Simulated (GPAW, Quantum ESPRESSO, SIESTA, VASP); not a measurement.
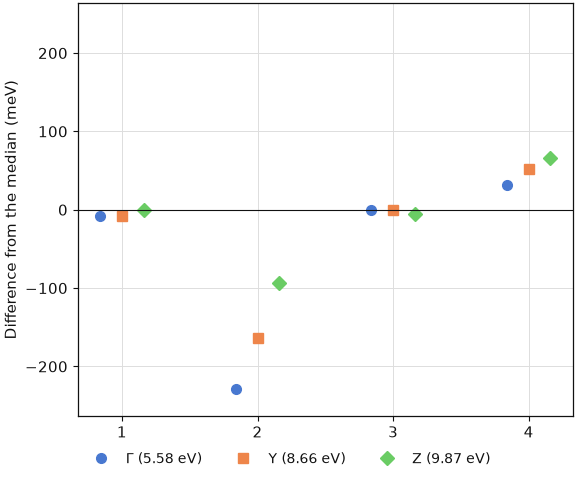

Lowest conduction level at each named k point, counted from the valence-band top at T, for MgF$_{2}$, space group Amm2 (No. 38), 3 atoms in the primitive cell; a = 3.24 Å, b = 3.77 Å, c = 3.77 Å, α = 44.09°, β = 90.00°, γ = 90.00°. Four programs ran PBE (no spin polarisation, no spin-orbit coupling) on the same cell and 8×10×10 k mesh. The plot shows each result less the median of the plane-wave runs, which the legend gives. In reduced coordinates of the cell that was run, Y is (0, −0.5, −0.5), Z is (−0.5, 0, 0) and T is (−0.5, −0.5, −0.5).

The programs are GPAW, Quantum ESPRESSO, SIESTA and VASP. Which number lies farthest out, and which program is it likely to be?

Answer. Number 2, off by −229 meV at Γ; it is SIESTA (local basis). The numbers: 1 VASP; 2 SIESTA; 3 Quantum ESPRESSO; 4 GPAW.

The plane-wave programs (GPAW, Quantum ESPRESSO and VASP) agree within 72 meV at these points; their potentials differ as well, also in the shells treated as valence. SIESTA departs by up to −229 meV (at Γ). At a point that isn't plotted the departure is larger: +523 meV for SIESTA at S.

```
         program         kind  valence electrons  Γ (eV)  Y (eV)  Z (eV)
            VASP  plane waves                 16   5.575   8.650   9.870
          SIESTA  local basis                 24   5.354   8.494   9.777
Quantum ESPRESSO  plane waves                 16   5.583   8.658   9.864
            GPAW  plane waves                 24   5.615   8.710   9.936
```

Settings. VASP PAW PBE potentials, release 64 (Mg, F), 520 eV cutoff, Fermi-Dirac smearing of 0.05 eV (VASP 6.6.1). PseudoDojo 0.4 standard (PBE files), DZP (energy shift 0.002 Ry) basis, Fermi-Dirac smearing of 0.05 eV (SIESTA). SSSP 1.3 efficiency PBE, 748 eV cutoff, Fermi-Dirac smearing of 0.05 eV (Quantum ESPRESSO 7.5). GPAW PAW data sets (gpaw-data 1.2.1), 800 eV cutoff, Fermi-Dirac smearing of 0.05 eV (GPAW).

LDA, GGA and most meta-GGA functionals understate gaps. The usual form of MgF2 is rutile. SIESTA: the basis of atomic orbitals isn't converged, which shifts gaps and empty levels.

Wall time of the runs with 3 atoms in the input: PBE single point in Quantum ESPRESSO, 34 s on one thread. They ran on various Arm Neoverse and Intel Xeon processors. Time covers all that its run computed. The hosts were shared with other jobs.
